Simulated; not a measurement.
Ni2Ge

The calculation's input:

```
crystal:
  lattice:
    - [3.9798102787, 0.0, 0.0]
    - [-1.9899051393, 3.4466168036, 0.0]
    - [0.0, 0.0, 5.02387811]
  atoms:
    - { symbol: Ni, position: [0.66666667, 0.33333333, 0.25] }
    - { symbol: Ni, position: [0.33333333, 0.66666667, 0.75] }
    - { symbol: Ni, position: [0.0, 0.0, 0.0] }
    - { symbol: Ni, position: [0.0, 0.0, 0.5] }
    - { symbol: Ge, position: [0.66666667, 0.33333333, 0.75] }
    - { symbol: Ge, position: [0.33333333, 0.66666667, 0.25] }
basis:
  ecutwfc: 420
kpoints:
  mp_grid: { grid: [12, 12, 8] }
hamiltonian:
  xc: pbesol
scf:
  occupations: { method: gaussian, width: 0.1 }
output:
  forces: true
  stress: true
  eigenvalues: true
  write_density: true
  write_potential: true
  elf: true
  volumetric_format: npy
relax:
  adjacent_minimum: "off"
  f_tol: 0.005
  max_steps: 80
  cell: { stress_tol: 0.05 }
```

Launched as:

```sh
dft run input.yaml --threads 2 --pin off --max-ram 5120MiB --backend cpu --events-out ev --progress --plain --runs-dir out
```

Below, planes, directions and counts refer to the conventional cell (a = 3.97 Å, b = 3.97 Å, c = 5.01 Å, α = 90.00°, β = 90.00°, γ = 120.00°).

The fields are those of the run's last geometry, not of the input's.

Space group P6₃/mmc; a cell that goes back to a database of computed crystals (as listed there, or changed since), not necessarily the ambient phase; computed without spin polarisation.

The calculation used an electronic-structure code, DFT PBEsol, scalar-relativistic, plane waves, PAW.

What can the converged valence pseudo-density and electron localisation function tell about the bonding?

Answer. Ni–Ge (2.29 Å): ρ is about 0.51 e/Å³ halfway; the ELF is about 0.40 at the midpoint.

Metal or insulator at this level of theory?

Answer. It is gapless in this calculation (a metal or semimetal).

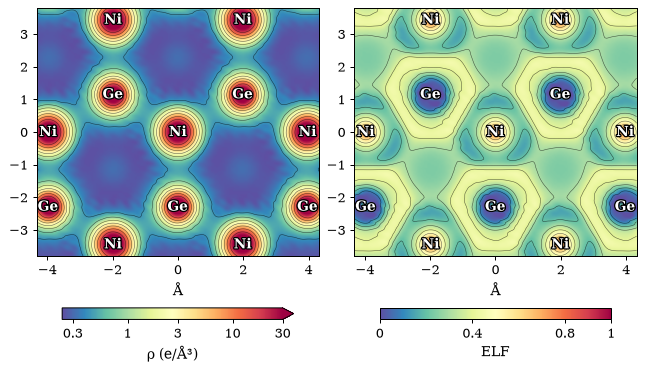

Computed valence pseudo-density and electron localisation function on the (001) plane of the conventional cell, in this order. 

In a PAW calculation such maps are meaningful between the atoms, not at the nuclei.

Time and hardware: a run of the PBEsol cell relaxation behind this (6 atoms in its input) needed 45 s of wall time on 2 threads of Arm Neoverse V2, with a peak memory of 0.59 GiB. The host was shared with other jobs. The program was a development build.
